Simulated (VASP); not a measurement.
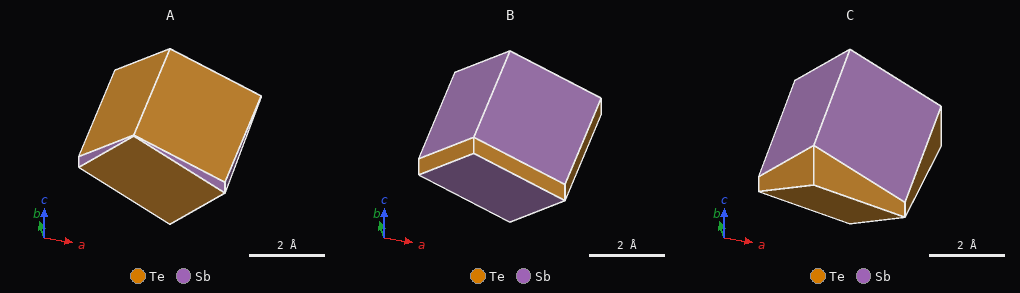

Computed Voronoi cells of the 3 sites of this structure, drawn to one scale and in one orientation; each face has the colour of the neighbour behind it.

Sb2Te3, space group R-3m:H (No. 166), a = 4.264 Å, b = 4.264 Å, c = 30.458 Å, α = 90.00°, β = 90.00°, γ = 120.00°

```json
{"site": "Te1", "Wyckoff": "3a", "x": "0.0000", "y": "0.0000", "z": "0.0000"}
{"site": "Te2", "Wyckoff": "6c", "x": "0.0000", "y": "0.0000", "z": "0.2128"}
{"site": "Sb", "Wyckoff": "6c", "x": "0.3333", "y": "0.6667", "z": "0.2679"}
```

Source: an entry of the Crystallography Open Database, as set up for an electronic-structure calculation.

Question: Which cell belongs to which site?

Answer: A is Sb (6 faces above 1 % of the solid angle, 28.9 Å³, mostly facing Te); B is Te1 (12 faces above 1 % of the solid angle, 31.4 Å³, mostly facing Sb); C is Te2 (12 faces above 1 % of the solid angle, 35.3 Å³, facing Sb 51 %, Te 49 %).

The PBE single point behind this (5 atoms in its input) needed 9.2 min of wall time on one MPI rank of Intel Xeon 6975P-C (Granite Rapids). Command: `mpirun -np 1 vasp_std > vasp.out`. The host was shared with other jobs.
